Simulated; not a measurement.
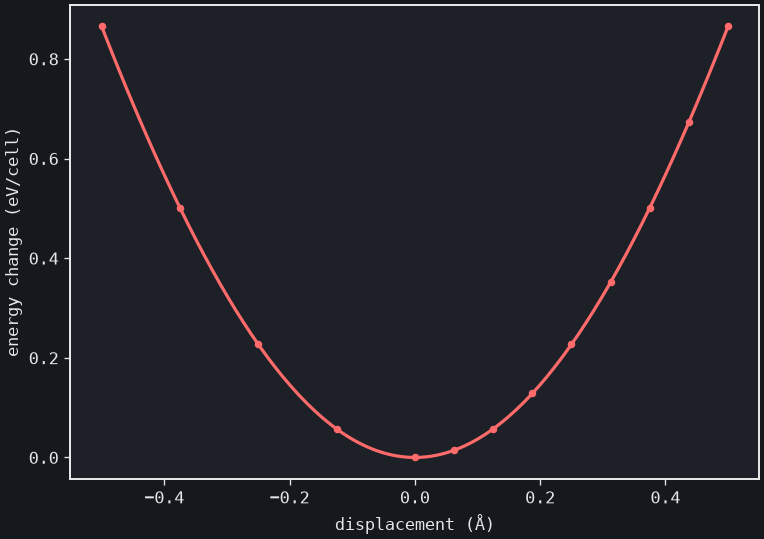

The figure shows the energy change against displacement for BeCo, space group Pm-3m (No. 221).

The given structure:
```xyz
2
Lattice="2.6060 0.0000 0.0000 0.0000 2.6060 0.0000 0.0000 0.0000 2.6060" Properties=species:S:1:pos:R:3 pbc="T T T"
Be    0.0000    0.0000    0.0000
Co    1.3030    1.3030    1.3030
```

How it was computed, with an electronic-structure code: all atoms of one element of a crystal moved along a line, all else fixed, by plane-wave density functional theory with PAW datasets, free energies less that of the undisturbed cell; scalar-relativistic. Level: PBEsol, collinear spin.

- wave cutoff: 420 eV
- k mesh: 18×18×18
- occupations: Gaussian
- smearing width: 0.15 eV
- k shift: (0, 0, 0) (mesh steps)
- start: as given
- moved element: Be
- direction: (0, 1, 0) (Cartesian unit vector)

The points at displacement −0.375, −0.125, 0.25 and 0.5 follow from computed ones by symmetry.

**Is the given structure stable along this path?**

Yes: the energy rises on both sides of the starting structure, which is therefore a minimum along this path.

**What does the calculation give for the harmonic force constant k (E = k x²/2 near the start)?**

7.36 eV/Å².

Caveats: reference crystal is not relaxed; state may not be the lowest.

Time and hardware: 9 of the runs behind this (PBEsol single point; inputs of 2 atoms) took 13 to 60 s of wall time each (median 55 s), on one thread of Arm Neoverse V1. Launch command: `dft run input.yaml --threads 1 --pin off --max-ram 2560MiB --backend cpu --events-out ev --progress --plain --runs-dir out`. The hosts were shared with other jobs. The program was a development build.
